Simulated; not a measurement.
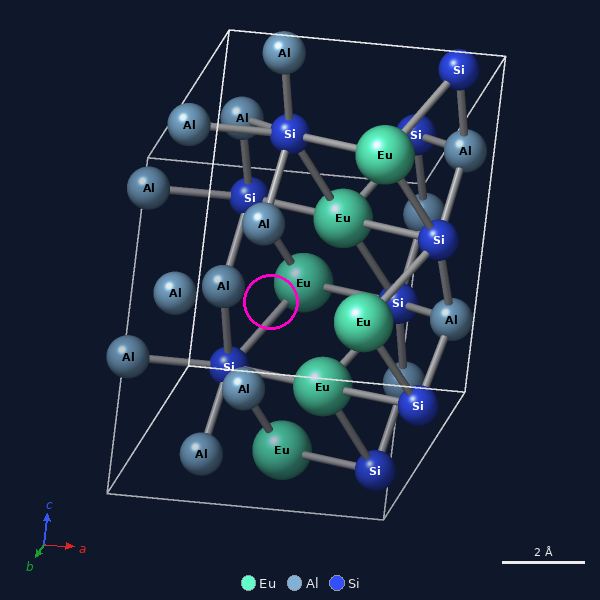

An orthographic ball-and-stick view of the structure, from a general direction. The supercell is outlined; an atom on or near a face, edge or corner is repeated at each equivalent position. The host is EuAl$_{2}$Si$_{2}$, in a cell of 20 sites, and the cell is neutral. A ring marks the defect's site.

What imperfection does the supercell contain?

A silicon vacancy. Around the empty site lie four Al at about 2.4 to 2.5 Å.

The atoms were relaxed in the host's cell with DFT PBE, scalar-relativistic, plane waves, PAW.

Cost: the PBE relaxation behind this (19 atoms in its input) took 2.2 min of wall time on 8 threads of Arm Neoverse V2, with a peak memory of 2.3 GiB. The machine was shared, so the time is rough. The program was a development build.
